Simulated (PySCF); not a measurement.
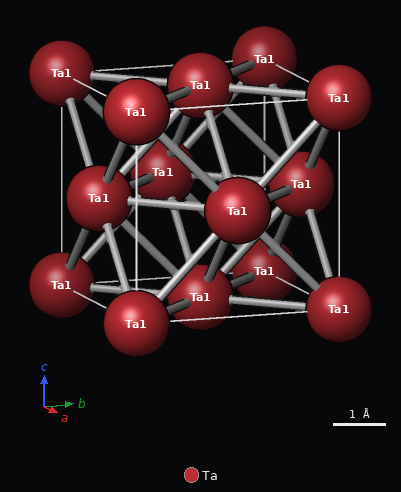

Fig. 1: The structure (ball-and-stick view of the cell 4 times as large as that of the calculation, set on its symmetry axes, seen slightly off an axis; atoms are numbered from 1 in the order of the input). An atom can appear more than once, as a periodic image. Near neighbours in the periodic cell (some may lie outside the picture): Ta has 12 Ta at 2.98 Å.

**Converge calculation of Ta**

The run: converge calculation of Ta (Fm-3m, 1 atom in the cell). Method and program: Kohn-Sham DFT of a periodic cell in Gaussian orbitals, PBE, DZVP-MOLOPT-SR/GTH-PBE, no spin polarisation (PySCF 2.14.0).

The structure derives from an entry of the Crystallography Open Database. It belongs to a series of runs on one base structure; here: density cutoff = 70.

### Input file
```python
import json
import numpy as np
from pyscf.pbc import gto, scf, dft, df

cell = gto.Cell()
cell.basis = 'DZVP-MOLOPT-SR-GTH-q13'
cell.pseudo = 'GTH-PBE-q13'
cell.fromfile('Ta.xyz')
cell.ke_cutoff = 70  # hartree
cell.exp_to_discard = 0.02
cell.precision = 1e-08
cell.space_group_symmetry = True
cell.symmorphic = False
cell.max_memory = 2940  # MB
cell.verbose = 4
cell.build()

res = {}
kpts = cell.make_kpts([4, 4, 4], space_group_symmetry=True, time_reversal_symmetry=True)
cell.space_group_symmetry = False  # the mesh holds the operations; no search on the supercells of the integral code
mf = dft.KRKS(cell, kpts, xc='pbe')
mf = mf.multigrid_numint()
mf = mf.smearing(sigma=0.00183747, method='fermi')  # hartree
mf.conv_tol = 1e-07
mf.max_cycle = 60

mf.kernel()
res.update(converged=bool(mf.converged), e_tot=mf.e_tot, nelec=cell.nelectron, nao=cell.nao, mesh=list(map(int, cell.mesh)), a=cell.lattice_vectors().tolist(), coords=cell.atom_coords().tolist(),
           mo_energy=[np.real(x).tolist() for x in mf.mo_energy], mo_occ=[np.real(x).tolist() for x in mf.mo_occ])
res.update(e_free=mf.e_free, e_zero=mf.e_zero)
res.update(kpts=kpts.kpts_scaled_ibz.tolist(), weights=kpts.weights_ibz.tolist())
res['parts'] = {k: float(np.real(v)) for k, v in mf.scf_summary.items() if np.isscalar(v)}
json.dump(res, open('results.json', 'w'))
if not mf.converged:
    raise SystemExit('SCF not converged')

print('levels (eV)')
for i, kp in enumerate(res['kpts'][:40]):
    print('k %7.4f %7.4f %7.4f  ' % tuple(kp), ' '.join('%.3f' % (x * 27.211386) for x in res['mo_energy'][i][:12]))

mf = mf.to_khf()  # unfold to the whole mesh
kpts = mf.kpts
# Mulliken populations
dm, s = np.asarray(mf.make_rdm1()), np.asarray(mf.get_ovlp())
sites = cell.aoslice_by_atom()[:, 2:]
tot = np.einsum('kij,kji->i', dm, s).real / len(kpts)
res['mulliken'] = [cell.atom_charge(i) - tot[a0:a1].sum() for i, (a0, a1) in enumerate(sites)]
print('Mulliken charges', np.round(res['mulliken'], 5))
res['meta_lowdin'] = mf.mulliken_meta()[1].tolist()
res['done'] = True
json.dump(res, open('results.json', 'w'))
```

### File Ta.xyz
```
1
Lattice="0.0000000000 2.1100000000 2.1100000000 2.1100000000 0.0000000000 2.1100000000 2.1100000000 2.1100000000 0.0000000000" Properties=species:S:1:pos:R:3 pbc="T T T"
Ta     0.0000000000      0.0000000000      0.0000000000
```

Launched with:
```bash
OMP_NUM_THREADS=2 python -u run.py > log
```

### Output
```
UserWarning: Electron number 13 and spin 0 are not consistent in cell

  warnings.warn('Electron number %d and spin %d are not consistent '
Discarded 0 diffused primitive functions, 0 contracted functions
time reversal: False
k-points in IBZ                         weights
  0:  0.000000,  0.000000,  0.000000    1/64
  1:  0.500000,  0.500000,  0.000000    3/64
  2:  0.500000,  0.500000,  0.500000    4/64
  3:  0.750000,  0.500000,  0.250000    6/64
  4:  0.750000,  0.750000,  0.000000    6/64
  5:  0.750000,  0.750000,  0.250000    24/64
  6:  0.750000,  0.750000,  0.500000    12/64
  7:  0.750000,  0.750000,  0.750000    8/64

******** <class 'pyscf.pbc.scf.smearing.SmearingKsymAdaptedKRKS'> ********
method = SmearingKsymAdaptedKRKS
initial guess = minao
damping factor = 0
level_shift factor = 0
DIIS = <class 'pyscf.scf.diis.CDIIS'>
diis_start_cycle = 1
diis_space = 8
diis_damp = 0
SCF conv_tol = 1e-07
SCF conv_tol_grad = None
SCF max_cycles = 60
direct_scf = True
direct_scf_tol = 1e-13

******** PBC SCF flags ********
N kpts (BZ) = 64
N kpts (IBZ) = 8
Exchange divergence treatment (exxdiv) = ewald
    madelung (= occupied orbital energy shift) = 0.1437324955469455
    Total energy shift due to Ewald probe charge = -1/2 * Nelec*madelung = -0.934261221055
DF object = <pyscf.pbc.df.fft.FFTDF object>
XC functionals = pbe
small_rho_cutoff = 0
Uniform grid, mesh = [23 23 23]
Set gradient conv threshold to 0.000316228
nelec by numeric integration = 13.000003140566443
init E= -58.7446830776993
    sigma = 0.00183747  Optimized mu = 0.68147655062  entropy = 0.384080463385
nelec by numeric integration = 12.999999999999952
    Total E(T) = -58.2027807244997  Free energy = -58.2034864608288  E0 = -58.2031335926643
cycle= 1 E= -58.2027807244997  delta_E= 0.542  |g|= 0.667  |ddm|= 13.7
    sigma = 0.00183747  Optimized mu = 0.643271495537  entropy = 0.391387593419
nelec by numeric integration = 12.99999999999996
    Total E(T) = -58.2187506037381  Free energy = -58.2194697666994  E0 = -58.2191101852187
cycle= 2 E= -58.2187506037381  delta_E= -0.016  |g|= 0.362  |ddm|= 10.8
    sigma = 0.00183747  Optimized mu = 0.657712546601  entropy = 0.384267124406
nelec by numeric integration = 12.999999999999963
    Total E(T) = -58.2263167648452  Free energy = -58.2270228441582  E0 = -58.2266698045017
cycle= 3 E= -58.2263167648452  delta_E= -0.00757  |g|= 0.00553  |ddm|= 3.33
    sigma = 0.00183747  Optimized mu = 0.657340527108  entropy = 0.384280834804
nelec by numeric integration = 12.99999999999996
    Total E(T) = -58.2263184134626  Free energy = -58.2270245179681  E0 = -58.2266714657153
cycle= 4 E= -58.2263184134626  delta_E= -1.65e-06  |g|= 3.81e-05  |ddm|= 0.0519
    sigma = 0.00183747  Optimized mu = 0.657342657204  entropy = 0.384280712272
nelec by numeric integration = 12.999999999999963
    Total E(T) = -58.2263184137919  Free energy = -58.2270245180722  E0 = -58.2266714659321
cycle= 5 E= -58.2263184137919  delta_E= -3.29e-10  |g|= 3.38e-07  |ddm|= 0.00055
    sigma = 0.00183747  Optimized mu = 0.657342639395  entropy = 0.384280713065
nelec by numeric integration = 12.999999999999956
    Total E(T) = -58.2263184137903  Free energy = -58.2270245180721  E0 = -58.2266714659312
Extra cycle  E= -58.2263184137903  delta_E= 1.61e-12  |g|= 1.93e-07  |ddm|= 1.02e-05
converged SCF energy = -58.2263184137903
levels (eV)
k  0.0000  0.0000  0.0000   -49.482 -15.734 -15.733 -15.733 9.966 18.556 18.556 18.556 21.572 21.572 32.491 38.006
k  0.5000  0.5000  0.0000   -49.364 -16.678 -16.097 -16.097 13.675 14.749 21.049 23.879 24.587 24.588 30.508 30.573
k  0.5000  0.5000  0.5000   -49.393 -16.742 -15.868 -15.868 13.473 18.333 18.333 18.759 23.902 23.902 28.210 33.278
k  0.7500  0.5000  0.2500   -49.364 -16.395 -16.394 -16.111 15.296 16.911 16.911 20.025 24.594 28.021 28.608 28.608
k  0.7500  0.7500  0.0000   -49.423 -16.232 -15.918 -15.918 12.746 16.260 18.794 20.505 20.506 22.594 36.809 36.809
k  0.7500  0.7500  0.2500   -49.379 -16.570 -16.137 -15.984 14.684 16.061 17.820 20.378 24.096 25.179 28.047 34.093
k  0.7500  0.7500  0.5000   -49.393 -16.462 -16.160 -15.869 14.654 16.884 17.140 19.861 21.200 25.153 30.697 33.804
k  0.7500  0.7500  0.7500   -49.438 -16.255 -15.801 -15.801 12.054 17.377 18.957 18.957 21.598 21.598 32.834 35.813
Mulliken charges [-0.]
 ** Mulliken pop on meta-lowdin orthogonal AOs **
 ** Mulliken pop  **
pop of  0 Ta 5s           1.99998
pop of  0 Ta 6s           0.97820
pop of  0 Ta 7s           0.01065
pop of  0 Ta 5px          1.99976
pop of  0 Ta 5py          1.99976
pop of  0 Ta 5pz          1.99976
pop of  0 Ta 6px          0.01509
pop of  0 Ta 6py          0.01509
pop of  0 Ta 6pz          0.01509
pop of  0 Ta 5dxy         0.88307
pop of  0 Ta 5dyz         0.88307
pop of  0 Ta 5dz^2        0.62655
pop of  0 Ta 5dxz         0.88307
pop of  0 Ta 5dx2-y2      0.62655
pop of  0 Ta 6dxy         0.01135
pop of  0 Ta 6dyz         0.01135
pop of  0 Ta 6dz^2        0.01050
pop of  0 Ta 6dxz         0.01135
pop of  0 Ta 6dx2-y2      0.01050
pop of  0 Ta 5f-3         0.00126
pop of  0 Ta 5f-2         0.00291
pop of  0 Ta 5f-1         0.00086
pop of  0 Ta 5f+0         0.00186
pop of  0 Ta 5f+1         0.00086
pop of  0 Ta 5f+2         0.00026
pop of  0 Ta 5f+3         0.00126
 ** Mulliken atomic charges  **
charge of    0Ta =     -0.00000
```

### Key numbers

| quantity | value |
| --- | --- |
| outcome | converged |
| space group (tolerance 0.01 Å) | Fm-3m (225) |
| electrons treated | 13 |
| free energy | −1584.4381 eV |
| total energy | −1584.4188 eV |
| Fermi energy | 17.887 eV |
| gap on the k-point mesh | none (metallic) |
| hardware | 2 threads of Arm Neoverse V2, 24 GiB of memory available, shared host |
| wall time | 37 s (CPU time 69 s) |
| peak memory | 0.47 GiB |

Points of doubt noted for this run: coarse mesh; density mesh low for hard elements. Spin–orbit coupling is left out, which matters for Ta. The k-point mesh may be coarse for a cell of this size, so the results may not be converged.
